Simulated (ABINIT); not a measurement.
## Geometry relaxation, with input and output: MoPt (part 2 of 3)

MoPt (P-6m2, 2 atoms in the cell); Kohn-Sham DFT of a periodic cell, LDA, JTH PAW LDA v2.0, no spin polarisation (ABINIT 10.8.3); cutoff 435.38 eV, 8×8×4 k-mesh, fermi-dirac of 0.05 eV. The structure derives from a Materials Project entry.

Geometry of the input (Å; fractional positions):
```
2.8215  0.0000  0.0000
-1.4107  2.4435  0.0000
0.0000  0.0000  4.5271
Pt 0.3333  0.6667  0.5000
Mo 0.6667  0.3333  0.0000
```

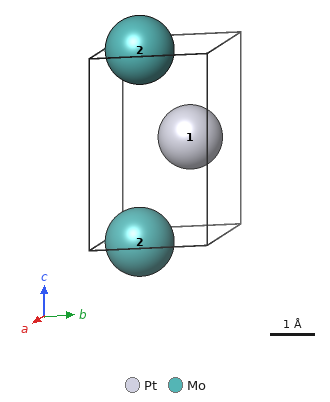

*The starting structure (spheres-only view of the cell of the calculation, seen slightly off an axis; atoms are numbered from 1 in the order of the input). An atom can appear more than once, as a periodic image.*

**Log, continued**
```
     iter   Etot(hartree)      deltaE(h)  residm     nres2
 ETOT  1  -96.297896760527    -9.630E+01 1.414E+03 1.499E+01
 ETOT  2  -96.387315191476    -8.942E-02 6.560E+00 2.922E+01
 ETOT  3  -96.245834519725     1.415E-01 7.221E+00 1.919E-01
 ETOT  4  -96.259014961874    -1.318E-02 1.074E-01 4.063E-01
 ETOT  5  -96.259230680006    -2.157E-04 4.854E-02 2.285E-01
 ETOT  6  -96.258981211675     2.495E-04 1.474E-02 2.012E-02
 ETOT  7  -96.258974865000     6.347E-06 3.986E-04 3.847E-03
 ETOT  8  -96.258973823639     1.041E-06 4.406E-04 1.425E-03
 ETOT  9  -96.258970678321     3.145E-06 3.548E-04 1.316E-04
 ETOT 10  -96.258971270790    -5.925E-07 2.124E-05 1.321E-04
 ETOT 11  -96.258970921386     3.494E-07 1.420E-05 5.245E-07
 ETOT 12  -96.258970944825    -2.344E-08 1.250E-05 9.042E-07
 ETOT 13  -96.258970943111     1.714E-09 8.318E-06 9.307E-08
 ETOT 14  -96.258970943178    -6.689E-11 7.305E-06 3.924E-08
 ETOT 15  -96.258970943171     6.821E-12 4.849E-06 9.711E-09
 ETOT 16  -96.258970943155     1.621E-11 4.268E-06 1.574E-10
 ETOT 17  -96.258970943156    -1.364E-12 2.824E-06 9.499E-11

 At SCF step   17       nres2   =  9.50E-11 < tolvrs=  1.00E-10 =>converged.

 Cartesian components of stress tensor (hartree/bohr^3)
  sigma(1 1)=  1.53658587E-04  sigma(3 2)=  0.00000000E+00
  sigma(2 2)=  1.53658589E-04  sigma(3 1)=  0.00000000E+00
  sigma(3 3)= -1.04335754E-05  sigma(2 1)=  0.00000000E+00

--- !ResultsGS
iteration_state: {dtset: 1, itime: 2, icycle: 1, }
comment   : Summary of ground state results
lattice_vectors:
- [  5.2411945,   0.0000000,   0.0000000, ]
- [ -2.6205973,   4.5390076,   0.0000000, ]
- [  0.0000000,   0.0000000,   8.4488055, ]
lattice_lengths: [   5.24119,    5.24119,    8.44881, ]
lattice_angles: [ 90.000,  90.000, 120.000, ] # degrees, (23, 13, 12)
lattice_volume:   2.0099558E+02
convergence: {deltae: -1.364E-12, res2:  9.499E-11, residm:  2.824E-06, diffor: null, }
etotal    :  -9.62589709E+01
entropy   :   0.00000000E+00
fermie    :   4.51838309E-01
cartesian_stress_tensor: # hartree/bohr^3
- [  1.53658587E-04,   0.00000000E+00,   0.00000000E+00, ]
- [  0.00000000E+00,   1.53658589E-04,   0.00000000E+00, ]
- [  0.00000000E+00,   0.00000000E+00,  -1.04335754E-05, ]
pressure_GPa:  -2.9115E+00
xred      :
- [  3.3333E-01,   6.6667E-01,   5.0000E-01, Pt]
- [  6.6667E-01,   3.3333E-01,   0.0000E+00, Mo]
cartesian_forces: # hartree/bohr
- [  2.05498590E-28,   1.18644666E-28,  -0.00000000E+00, ]
- [ -2.05498590E-28,  -1.18644666E-28,  -0.00000000E+00, ]
force_length_stats: {min:   2.37289333E-28, max:   2.37289333E-28, mean:   2.37289333E-28, }
...

 Integrated electronic density in atomic spheres:
 ------------------------------------------------
 Atom  Sphere_radius  Integrated_density
    1        2.51622          8.75618107
    2        2.20740         11.30916392

---OUTPUT-----------------------------------------------------------------------

 Cartesian coordinates (xcart) [bohr]
 -9.18668509072023E-17  3.02600508224067E+00  4.22440275670408E+00
  2.62059727327007E+00  1.51300254112033E+00  0.00000000000000E+00
 Reduced coordinates (xred)
  3.33333333333333E-01  6.66666666666667E-01  5.00000000000000E-01
  6.66666666666667E-01  3.33333333333333E-01  0.00000000000000E+00
 Cartesian forces (fcart) [Ha/bohr]; max,rms= 2.05499E-28 1.36999E-28 (free atoms)
  2.05498590006118E-28  1.18644666261237E-28 -0.00000000000000E+00
 -2.05498590006118E-28 -1.18644666261237E-28 -0.00000000000000E+00
 Gradient of E wrt nuclear positions in reduced coordinates (gred)
 -1.07705808926175E-27 -6.47030504112584E-44 -0.00000000000000E+00
  1.07705808926175E-27  6.47030504112584E-44  0.00000000000000E+00
 Scale of Primitive Cell (acell) [bohr]
  5.24119454654013E+00  5.24119454643689E+00  8.44880551340817E+00
 Real space primitive translations (rprimd) [bohr]
  5.24119454654013E+00  0.00000000000000E+00  0.00000000000000E+00
 -2.62059727327007E+00  4.53900762336100E+00  0.00000000000000E+00
  0.00000000000000E+00  0.00000000000000E+00  8.44880551340817E+00
 Unitary Cell Volume (ucvol) [Bohr^3]=  2.00995579295725E+02
 Angles (23,13,12)= [degrees]
  9.00000000000000E+01  9.00000000000000E+01  1.20000000000652E+02
 Lengths [Bohr]
  5.24119454654013E+00  5.24119454643689E+00  8.44880551340817E+00
 Stress tensor in cartesian coordinates (strten) [Ha/bohr^3]
  1.53658587387723E-04  0.00000000000000E+00  0.00000000000000E+00
  0.00000000000000E+00  1.53658589200148E-04  0.00000000000000E+00
  0.00000000000000E+00  0.00000000000000E+00 -1.04335753546222E-05
 Total energy (etotal) [Ha]= -9.62589709431560E+01

 Difference of energy with previous step (new-old):
           Absolute (Ha)=-3.15200E-03
           Relative     =-3.27456E-05

--- Iteration: ( 3/50) Internal Cycle: (1/1)
--------------------------------------------------------------------------------

---SELF-CONSISTENT-FIELD CONVERGENCE--------------------------------------------

--- !BeginCycle
iteration_state: {dtset: 1, itime: 3, icycle: 1, }
solver: {iscf: 17, nstep: 80, nline: 4, wfoptalg: 10, }
tolerances: {tolvrs: 1.00E-10, }
...

     iter   Etot(hartree)      deltaE(h)  residm     nres2
 ETOT  1  -96.261889246533    -9.626E+01 5.422E-02 8.077E-01
 ETOT  2  -96.265011444300    -3.122E-03 3.399E-03 1.911E+00
 ETOT  3  -96.258764794665     6.247E-03 2.562E-03 8.080E-02
 ETOT  4  -96.259128878044    -3.641E-04 1.045E-03 2.700E-02
 ETOT  5  -96.259177813302    -4.894E-05 3.058E-05 1.064E-02
 ETOT  6  -96.259179403105    -1.590E-06 4.894E-05 1.695E-03
 ETOT  7  -96.259179746135    -3.430E-07 9.104E-06 1.968E-04
 ETOT  8  -96.259179433972     3.122E-07 4.401E-06 9.492E-06
 ETOT  9  -96.259179516436    -8.246E-08 4.459E-06 1.699E-06
 ETOT 10  -96.259179517004    -5.683E-10 2.335E-06 5.139E-07
 ETOT 11  -96.259179514551     2.453E-09 2.576E-06 3.029E-08
 ETOT 12  -96.259179514915    -3.641E-10 1.297E-06 2.292E-09
 ETOT 13  -96.259179514949    -3.378E-11 1.475E-06 8.505E-10
 ETOT 14  -96.259179514952    -2.998E-12 7.293E-07 3.828E-11

 At SCF step   14       nres2   =  3.83E-11 < tolvrs=  1.00E-10 =>converged.

 Cartesian components of stress tensor (hartree/bohr^3)
  sigma(1 1)=  1.80638053E-05  sigma(3 2)=  0.00000000E+00
  sigma(2 2)=  1.80638072E-05  sigma(3 1)=  0.00000000E+00
  sigma(3 3)= -9.53748393E-05  sigma(2 1)=  0.00000000E+00

--- !ResultsGS
iteration_state: {dtset: 1, itime: 3, icycle: 1, }
comment   : Summary of ground state results
lattice_vectors:
- [  5.2100214,   0.0000000,   0.0000000, ]
- [ -2.6050107,   4.5120109,   0.0000000, ]
- [  0.0000000,   0.0000000,   8.4497953, ]
lattice_lengths: [   5.21002,    5.21002,    8.44980, ]
lattice_angles: [ 90.000,  90.000, 120.000, ] # degrees, (23, 13, 12)
lattice_volume:   1.9863503E+02
convergence: {deltae: -2.998E-12, res2:  3.828E-11, residm:  7.293E-07, diffor: null, }
etotal    :  -9.62591795E+01
entropy   :   0.00000000E+00
fermie    :   4.59402979E-01
cartesian_stress_tensor: # hartree/bohr^3
- [  1.80638053E-05,   0.00000000E+00,   0.00000000E+00, ]
- [  0.00000000E+00,   1.80638072E-05,   0.00000000E+00, ]
- [  0.00000000E+00,   0.00000000E+00,  -9.53748393E-05, ]
pressure_GPa:   5.8104E-01
xred      :
- [  3.3333E-01,   6.6667E-01,   5.0000E-01, Pt]
- [  6.6667E-01,   3.3333E-01,   0.0000E+00, Mo]
cartesian_forces: # hartree/bohr
- [  0.00000000E+00,   0.00000000E+00,  -0.00000000E+00, ]
- [  0.00000000E+00,   0.00000000E+00,  -0.00000000E+00, ]
force_length_stats: {min:   0.00000000E+00, max:   0.00000000E+00, mean:   0.00000000E+00, }
...

 Integrated electronic density in atomic spheres:
 ------------------------------------------------
 Atom  Sphere_radius  Integrated_density
    1        2.51622          8.78610048
    2        2.20740         11.33882625

---OUTPUT-----------------------------------------------------------------------

 Cartesian coordinates (xcart) [bohr]
  2.06499899201731E-16  3.00800725348531E+00  4.22489767173017E+00
  2.60501069635456E+00  1.50400362674266E+00  0.00000000000000E+00
 Reduced coordinates (xred)
  3.33333333333333E-01  6.66666666666667E-01  5.00000000000000E-01
  6.66666666666667E-01  3.33333333333333E-01  0.00000000000000E+00
 Cartesian forces (fcart) [Ha/bohr]; max,rms= 0.00000E+00 0.00000E+00 (free atoms)
  0.00000000000000E+00  0.00000000000000E+00 -0.00000000000000E+00
  0.00000000000000E+00  0.00000000000000E+00 -0.00000000000000E+00
 Gradient of E wrt nuclear positions in reduced coordinates (gred)
 -0.00000000000000E+00 -0.00000000000000E+00 -0.00000000000000E+00
 -0.00000000000000E+00 -0.00000000000000E+00 -0.00000000000000E+00
 Scale of Primitive Cell (acell) [bohr]
  5.21002139270911E+00  5.21002139260648E+00  8.44979534346035E+00
 Real space primitive translations (rprimd) [bohr]
  5.21002139270911E+00  0.00000000000000E+00  0.00000000000000E+00
 -2.60501069635456E+00  4.51201088022797E+00  0.00000000000000E+00
  0.00000000000000E+00  0.00000000000000E+00  8.44979534346035E+00
 Unitary Cell Volume (ucvol) [Bohr^3]=  1.98635027626493E+02
 Angles (23,13,12)= [degrees]
  9.00000000000000E+01  9.00000000000000E+01  1.20000000000652E+02
 Lengths [Bohr]
  5.21002139270911E+00  5.21002139260649E+00  8.44979534346035E+00
 Stress tensor in cartesian coordinates (strten) [Ha/bohr^3]
  1.80638053117674E-05  0.00000000000000E+00  0.00000000000000E+00
  0.00000000000000E+00  1.80638071602332E-05  0.00000000000000E+00
  0.00000000000000E+00  0.00000000000000E+00 -9.53748392792109E-05
 Total energy (etotal) [Ha]= -9.62591795149517E+01

 Difference of energy with previous step (new-old):
           Absolute (Ha)=-2.08572E-04
           Relative     =-2.16678E-06

--- Iteration: ( 4/50) Internal Cycle: (1/1)
--------------------------------------------------------------------------------

---SELF-CONSISTENT-FIELD CONVERGENCE--------------------------------------------

--- !BeginCycle
iteration_state: {dtset: 1, itime: 4, icycle: 1, }
solver: {iscf: 17, nstep: 80, nline: 4, wfoptalg: 10, }
tolerances: {tolvrs: 1.00E-10, }
...

     iter   Etot(hartree)      deltaE(h)  residm     nres2
 ETOT  1  -96.259367811924    -9.626E+01 1.709E-02 3.760E-02
 ETOT  2  -96.259279454730     8.836E-05 2.419E-04 1.510E-02
 ETOT  3  -96.259295903918    -1.645E-05 8.199E-05 2.061E-02
 ETOT  4  -96.259229557450     6.635E-05 1.125E-05 2.232E-04
 ETOT  5  -96.259231465678    -1.908E-06 1.032E-05 7.102E-05
 ETOT  6  -96.259231565595    -9.992E-08 2.503E-06 2.548E-05
 ETOT  7  -96.259231493515     7.208E-08 3.754E-06 1.864E-06
 ETOT  8  -96.259231512908    -1.939E-08 1.105E-06 1.114E-06
 ETOT  9  -96.259231511767     1.141E-09 1.724E-06 8.457E-08
 ETOT 10  -96.259231511930    -1.632E-10 5.191E-07 1.393E-08
 ETOT 11  -96.259231511972    -4.188E-11 8.172E-07 1.107E-08
 ETOT 12  -96.259231511954     1.764E-11 2.471E-07 4.008E-10
 ETOT 13  -96.259231511957    -2.657E-12 3.885E-07 5.399E-11

 At SCF step   13       nres2   =  5.40E-11 < tolvrs=  1.00E-10 =>converged.

 Cartesian components of stress tensor (hartree/bohr^3)
  sigma(1 1)= -2.98699287E-06  sigma(3 2)=  0.00000000E+00
  sigma(2 2)= -2.98699102E-06  sigma(3 1)=  0.00000000E+00
  sigma(3 3)= -6.56860844E-05  sigma(2 1)=  0.00000000E+00

--- !ResultsGS
iteration_state: {dtset: 1, itime: 4, icycle: 1, }
comment   : Summary of ground state results
lattice_vectors:
- [  5.2009624,   0.0000000,   0.0000000, ]
- [ -2.6004812,   4.5041656,   0.0000000, ]
- [  0.0000000,   0.0000000,   8.4744773, ]
lattice_lengths: [   5.20096,    5.20096,    8.47448, ]
lattice_angles: [ 90.000,  90.000, 120.000, ] # degrees, (23, 13, 12)
lattice_volume:   1.9852307E+02
convergence: {deltae: -2.657E-12, res2:  5.399E-11, residm:  3.885E-07, diffor: null, }
etotal    :  -9.62592315E+01
entropy   :   0.00000000E+00
fermie    :   4.59527124E-01
cartesian_stress_tensor: # hartree/bohr^3
- [ -2.98699287E-06,   0.00000000E+00,   0.00000000E+00, ]
- [  0.00000000E+00,  -2.98699102E-06,   0.00000000E+00, ]
- [  0.00000000E+00,   0.00000000E+00,  -6.56860844E-05, ]
pressure_GPa:   7.0277E-01
xred      :
- [  3.3333E-01,   6.6667E-01,   5.0000E-01, Pt]
- [  6.6667E-01,   3.3333E-01,   0.0000E+00, Mo]
cartesian_forces: # hartree/bohr
- [ -2.07088227E-28,  -1.19562444E-28,  -0.00000000E+00, ]
- [  2.07088227E-28,   1.19562444E-28,  -0.00000000E+00, ]
force_length_stats: {min:   2.39124887E-28, max:   2.39124887E-28, mean:   2.39124887E-28, }
...

 Integrated electronic density in atomic spheres:
 ------------------------------------------------
 Atom  Sphere_radius  Integrated_density
    1        2.51622          8.78797975
    2        2.20740         11.32551882

---OUTPUT-----------------------------------------------------------------------

 Cartesian coordinates (xcart) [bohr]
 -2.36918813031776E-16  3.00277706138680E+00  4.23723864220268E+00
  2.60048121713045E+00  1.50138853069340E+00  0.00000000000000E+00
 Reduced coordinates (xred)
  3.33333333333333E-01  6.66666666666667E-01  5.00000000000000E-01
  6.66666666666667E-01  3.33333333333333E-01  0.00000000000000E+00
 Cartesian forces (fcart) [Ha/bohr]; max,rms= 2.07088E-28 1.38059E-28 (free atoms)
 -2.07088227010971E-28 -1.19562443613927E-28 -0.00000000000000E+00
  2.07088227010971E-28  1.19562443613927E-28 -0.00000000000000E+00
 Gradient of E wrt nuclear positions in reduced coordinates (gred)
  1.07705808926175E-27  2.99948892557857E-44  0.00000000000000E+00
 -1.07705808926175E-27 -2.99948892557857E-44 -0.00000000000000E+00
 Scale of Primitive Cell (acell) [bohr]
  5.20096243426090E+00  5.20096243415845E+00  8.47447728440537E+00
 Real space primitive translations (rprimd) [bohr]
  5.20096243426090E+00  0.00000000000000E+00  0.00000000000000E+00
 -2.60048121713045E+00  4.50416559208020E+00  0.00000000000000E+00
  0.00000000000000E+00  0.00000000000000E+00  8.47447728440537E+00
 Unitary Cell Volume (ucvol) [Bohr^3]=  1.98523071323343E+02
 Angles (23,13,12)= [degrees]
  9.00000000000000E+01  9.00000000000000E+01  1.20000000000652E+02
 Lengths [Bohr]
  5.20096243426090E+00  5.20096243415845E+00  8.47447728440537E+00
 Stress tensor in cartesian coordinates (strten) [Ha/bohr^3]
 -2.98699287128862E-06  0.00000000000000E+00  0.00000000000000E+00
  0.00000000000000E+00 -2.98699102186523E-06  0.00000000000000E+00
  0.00000000000000E+00  0.00000000000000E+00 -6.56860843895046E-05
 Total energy (etotal) [Ha]= -9.62592315119566E+01

 Difference of energy with previous step (new-old):
           Absolute (Ha)=-5.19970E-05
           Relative     =-5.40177E-07

--- Iteration: ( 5/50) Internal Cycle: (1/1)
--------------------------------------------------------------------------------

---SELF-CONSISTENT-FIELD CONVERGENCE--------------------------------------------

--- !BeginCycle
iteration_state: {dtset: 1, itime: 5, icycle: 1, }
solver: {iscf: 17, nstep: 80, nline: 4, wfoptalg: 10, }
tolerances: {tolvrs: 1.00E-10, }
...

     iter   Etot(hartree)      deltaE(h)  residm     nres2
 ETOT  1  -96.259464475050    -9.626E+01 1.042E-04 5.799E-02
 ETOT  2  -96.259348573024     1.159E-04 2.032E-05 2.903E-02
 ETOT  3  -96.259333443536     1.513E-05 3.987E-05 2.561E-02
 ETOT  4  -96.259253984968     7.946E-05 1.069E-05 5.941E-04
 ETOT  5  -96.259258521967    -4.537E-06 6.675E-06 1.369E-04
 ETOT  6  -96.259258779146    -2.572E-07 3.872E-06 4.951E-05
 ETOT  7  -96.259258715016     6.413E-08 1.699E-06 1.660E-05
 ETOT  8  -96.259258696733     1.828E-08 1.269E-06 4.610E-07
 ETOT  9  -96.259258703269    -6.536E-09 7.952E-07 4.099E-07
 ETOT 10  -96.259258703026     2.433E-10 6.266E-07 1.924E-07
 ETOT 11  -96.259258702498     5.276E-10 4.052E-07 1.011E-08
 ETOT 12  -96.259258702621    -1.226E-10 3.232E-07 9.909E-09
 ETOT 13  -96.259258702582     3.820E-11 2.089E-07 8.000E-11

 At SCF step   13       nres2   =  8.00E-11 < tolvrs=  1.00E-10 =>converged.

 Cartesian components of stress tensor (hartree/bohr^3)
  sigma(1 1)= -5.48468158E-06  sigma(3 2)=  0.00000000E+00
  sigma(2 2)= -5.48467974E-06  sigma(3 1)=  0.00000000E+00
  sigma(3 3)= -3.15970657E-06  sigma(2 1)=  0.00000000E+00
```

Timing: the LDA cell relaxation behind this (2 atoms in its input) took 34 s (wall time) on 4 MPI ranks of Arm Neoverse V1. The command was `mpirun --bind-to none -np 4 abinit run.abi > log 2>&1`. The host was shared with other jobs.
